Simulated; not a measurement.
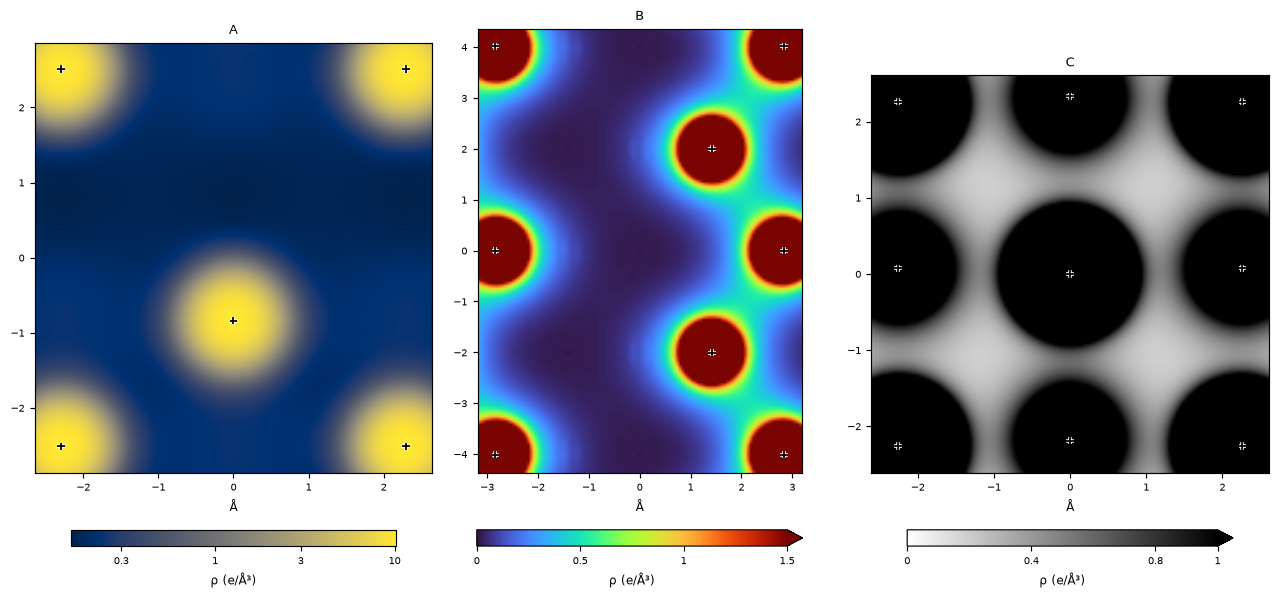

The valence pseudo-density of 3 systems, each on a plane through atoms (crosses mark nuclei in the plane).

Method: DFT PBEsol, scalar-relativistic, plane waves, PAW.

System 1: Ti, the (110) plane of the conventional cell. Space group P6₃/mmc; a cell that goes back to a database of computed crystals (as listed there, or changed since), not necessarily the ambient phase; computed without spin polarisation.

```xyz
2
Lattice="2.9005 0.0000 0.0000 -1.4502 2.5119 0.0000 0.0000 0.0000 4.5908" Properties=species:S:1:pos:R:3 pbc="T T T"
Ti    0.0000    1.6746    1.1477
Ti    1.4502    0.8373    3.4431
```

System 2: Ge, the (110) plane of the conventional cell. Space group Fd-3m; a cell that goes back to a database of computed crystals (as listed there, or changed since), not necessarily the ambient phase.

```xyz
8
Lattice="5.6749 0.0000 0.0000 0.0000 5.6749 0.0000 0.0000 0.0000 5.6749" Properties=species:S:1:pos:R:3 pbc="T T T"
Ge    2.8374    0.0000    0.0000
Ge    0.0000    2.8374    0.0000
Ge    0.0000    0.0000    2.8374
Ge    2.8374    2.8374    2.8374
Ge    4.2561    1.4187    1.4187
Ge    1.4187    4.2561    1.4187
Ge    1.4187    1.4187    4.2561
Ge    4.2561    4.2561    4.2561
```

System 3: HfN, the (101̄) plane of the conventional cell. Space group Imm2; changed on purpose from its base cell (atom 1 (Hf) moved by (-0.100, +0.000) A along [1 1 0] and z); not relaxed (largest force 1.1 eV/Å); computed without spin polarisation.

Q: Which map belongs to which system?

A: Panel A is system 1, Ti: the plane holds Ti. Ti–Ti (2.84 Å): ρ at the midpoint is about 0.2 e/Å³. Panel B is system 2, Ge: the plane holds Ge. Ge–Ge (2.46 Å): the density is about 0.5 e/Å³ at the midpoint. Panel C is system 3, HfN: the plane holds Hf and N. Hf–N (2.19 Å): the density is about 0.61 e/Å³ at the midpoint.

Wall times with 2 atoms in the input: PBEsol cell relaxation (2 runs), 2.7 to 10 s each on 4 threads of Arm Neoverse V1; PBEsol single point, 28 s on one thread of Intel Xeon 6975P-C (Granite Rapids). Launch command of the longest: `dft run input.yaml --threads 1 --pin off --max-ram 2560MiB --backend cpu --events-out ev --progress --plain --runs-dir out`. Each time covers all that its run computed. The hosts were shared, and the program was a development build.
